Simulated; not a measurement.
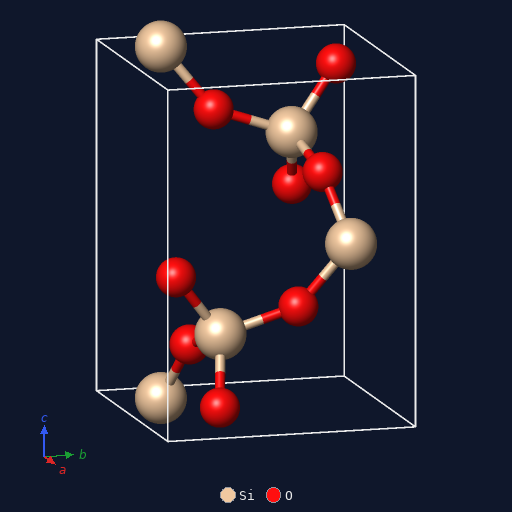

System: SiO₂, space group P4_32_12 (No. 96). The picture shows the cell.

The given structure:
```xyz
12
Lattice="5.0278 0.0000 0.0000 0.0000 5.0278 0.0000 0.0000 0.0000 7.0057" Properties=species:S:1:pos:R:3 pbc="T T T"
Si    1.0154    1.0154    0.0000
Si    1.4985    3.5293    5.2543
Si    3.5293    1.4985    1.7514
Si    4.0124    4.0124    3.5029
O     3.0260    3.7180    4.7524
O     2.0018    1.3097    1.2496
O     3.7180    3.0260    2.2533
O     1.2042    4.5156    6.5039
O     1.3097    2.0018    5.7562
O     0.5121    3.8236    4.0047
O     4.5156    1.2042    0.5019
O     3.8236    0.5121    3.0010
```

Input of one of the runs behind the figure:
```
crystal:
  lattice:
    - [5.0277814649, 0.0, 0.0]
    - [0.0, 5.0277814649, 0.0]
    - [0.0, 0.0, 7.0057292867]
  atoms:
    - { symbol: Si, position: [0.2019639405, 0.2019639405, 0.0] }
    - { symbol: Si, position: [0.2980360595, 0.7019639405, 0.75] }
    - { symbol: Si, position: [0.7019639405, 0.2980360595, 0.25] }
    - { symbol: Si, position: [0.7980360595, 0.7980360595, 0.5] }
    - { symbol: O, position: [0.6018611541, 0.7395004254, 0.6783646081] }
    - { symbol: O, position: [0.3981388459, 0.2604995746, 0.1783646081] }
    - { symbol: O, position: [0.7395004254, 0.6018611541, 0.3216353919] }
    - { symbol: O, position: [0.2395004254, 0.8981388459, 0.9283646081] }
    - { symbol: O, position: [0.2604995746, 0.3981388459, 0.8216353919] }
    - { symbol: O, position: [0.1018611541, 0.7604995746, 0.5716353919] }
    - { symbol: O, position: [0.8981388459, 0.2395004254, 0.0716353919] }
    - { symbol: O, position: [0.7604995746, 0.1018611541, 0.4283646081] }
basis:
  ecutwfc: 420
kpoints:
  mp_grid: { grid: [6, 6, 4] }
hamiltonian:
  xc: pbesol
scf:
  occupations: { method: gaussian, width: 0.02 }
output:
  forces: true
  stress: true
  eigenvalues: true
```

Command:
```bash
dft run input.yaml --threads 2 --pin off --max-ram 5120MiB --backend cpu --events-out ev --progress --plain --runs-dir out
```

How it was computed, with an electronic-structure code: energy, stress and cell of a relaxed crystal along a series of strains, atoms and what the cell freedom names relaxed within the symmetry; plane waves with PAW datasets, Γ-centred k mesh; energies extrapolated to zero smearing. Level: PBEsol, no spin polarisation.

- wave cutoff: 420 eV
- k mesh: 6×6×4
- occupations: Gaussian
- smearing width: 0.02 eV
- strain kind: biaxial in the ab plane
- cell freedom: length and tilt of c free

Predict the energy change, band gap and volume change against strain. The strain takes the values −3.0, −1.5, 0.0, 1.5, 3.0 %.

The energy rises on both sides of the starting structure, which is therefore the lowest of these points. The energy change is 4.72 meV/atom at strain −3.0 % and 4.01 meV/atom at 3.0 %; the lowest computed point is at strain 0.0 % (0.00 meV/atom), and no other minimum shows. The band gap stays open and runs from 5.673 eV at strain −3.0 % to 5.467 eV at 3.0 %. The volume change rises from −6.73 % at strain −3.0 % to 7.40 % at 3.0 %.

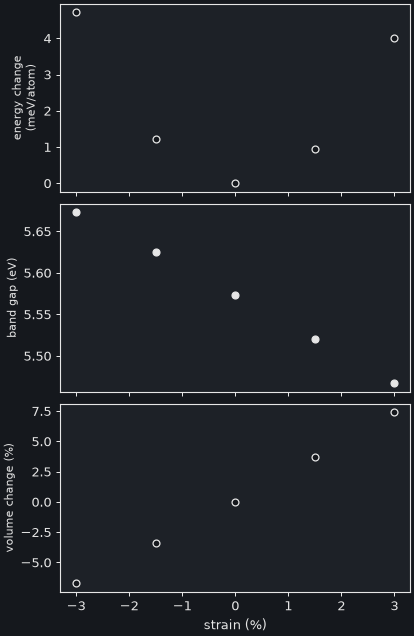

Wall times with 12 atoms in the input: PBEsol single point, 11 s; PBEsol cell relaxation (4 runs), 2.2 to 2.7 min each. They ran on 2 threads of Arm Neoverse V1. This isn't a like-for-like benchmark. The hosts were shared with other jobs. The program was a development build.
